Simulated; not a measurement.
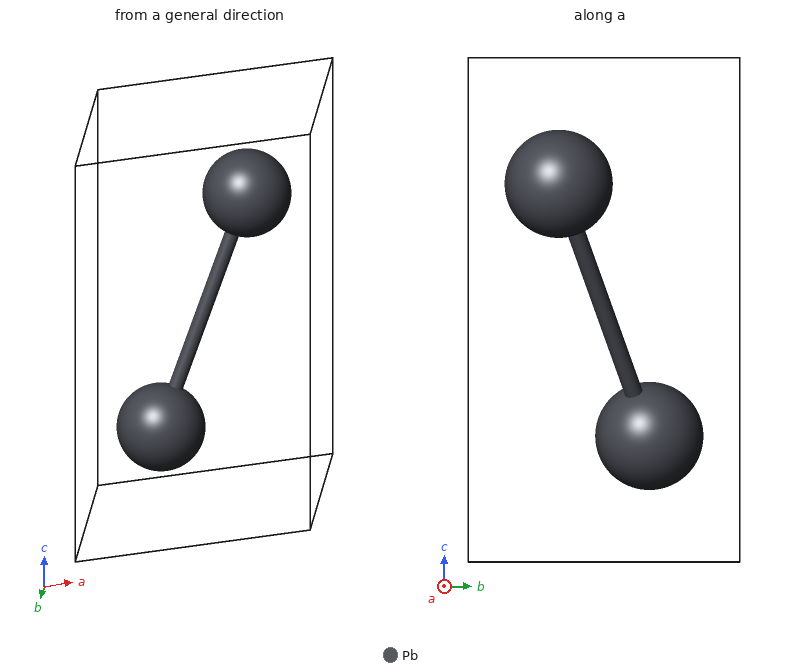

Shown here is a ball-and-stick view of the crystal, taken from a general direction and along the a axis. The lines enclose the unit cell; boundary atoms appear with their images.

Lattice: a = 3.48 Å, b = 3.46 Å, c = 5.59 Å, α = 90.00°, β = 90.00°, γ = 119.57°.

The composition is Pb.

### Describe the connectivity.

The bonds build a three-dimensional framework.

### What is the undistorted parent?

Strictly the space group is P2_1/m (No. 11, within 0.01 Å). It is a distorted form of a primitive hexagonal structure, space group P6_3/mmc (No. 194) within 0.25 Å: hexagonal close-packed (Mg type).

The initial geometry was a structure as deposited in the Crystallography Open Database. The cell was then strained or its atoms displaced on purpose. The program was used for an electronic-structure calculation on it.

The run behind this (2 atoms in its input) needed 99 s on one thread (processor not recorded). The program was a development build.
